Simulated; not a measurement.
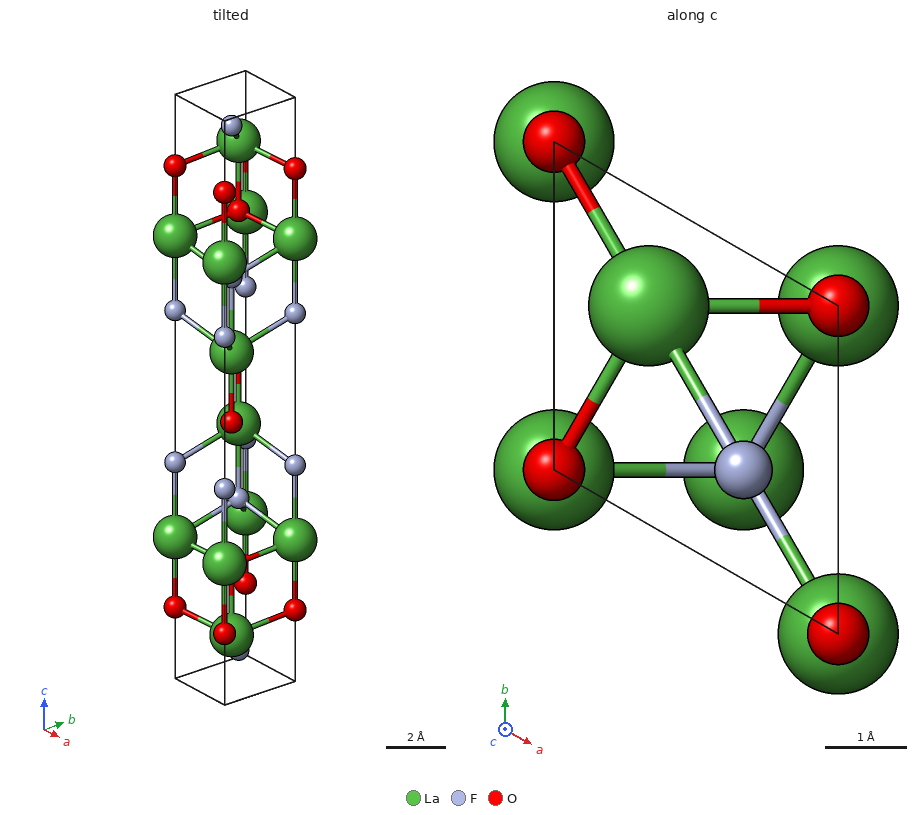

Crystal structure, ball-and-stick style, seen slightly off an axis and along the c axis. The box is the conventional unit cell; atoms on or close to its faces, edges and corners are drawn wherever they repeat. Cell: a = 4.10 Å, b = 4.10 Å, c = 20.44 Å, α = 90.00°, β = 90.00°, γ = 120.00°.

The structure is a structure as deposited in the Crystallography Open Database, scaled to 103.3 % of the listed volume; no relaxation was done. The program was used for an electronic-structure calculation on it.

Caption:

Answer. It has the composition LaOF. Symmetry: R-3m (No. 166), rhombohedral (trigonal R) lattice. The cell comprises 6 formula units: 6 La, 6 O, 6 F. La is coordinated by four F and four O in a distorted cubic arrangement (about 2.6 Å to F, 2.4 Å to O). F is surrounded by four La in a distorted tetrahedral arrangement at about 2.6 Å. O is linked to four La in a distorted tetrahedral arrangement at about 2.4 Å. The bonds build a three-dimensional framework.

Computational set-up: unnamed code, DFT, PAW plane waves, PBE, plane waves up to 420 eV, k-points about 0.26 Å⁻¹ apart, Fermi-Dirac smearing of 0.1 eV, no spin polarisation.

What does the calculation say: metal or gapped?

Answer. An insulator at this level, with a gap of 4.27 eV on the k-mesh.

What does a Bader analysis give?

Answer. La +2.15 e; O -1.33 e; F -0.82 e.

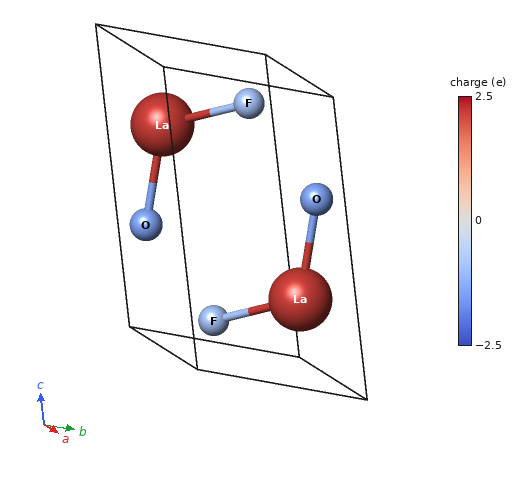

The atoms coloured by those charges. The run's cell of 6 atoms is drawn, so axes and origin can differ from the first picture.

Do the forces and the stress vanish for this geometry?

Answer. No. The largest force is 0.30 eV/Å, on La. The pressure is -2.5 GPa, so the cell would contract.

Time and hardware: the run behind this (6 atoms in its input) needed 34 s of wall time on one thread (processor not recorded). The program was a development build.
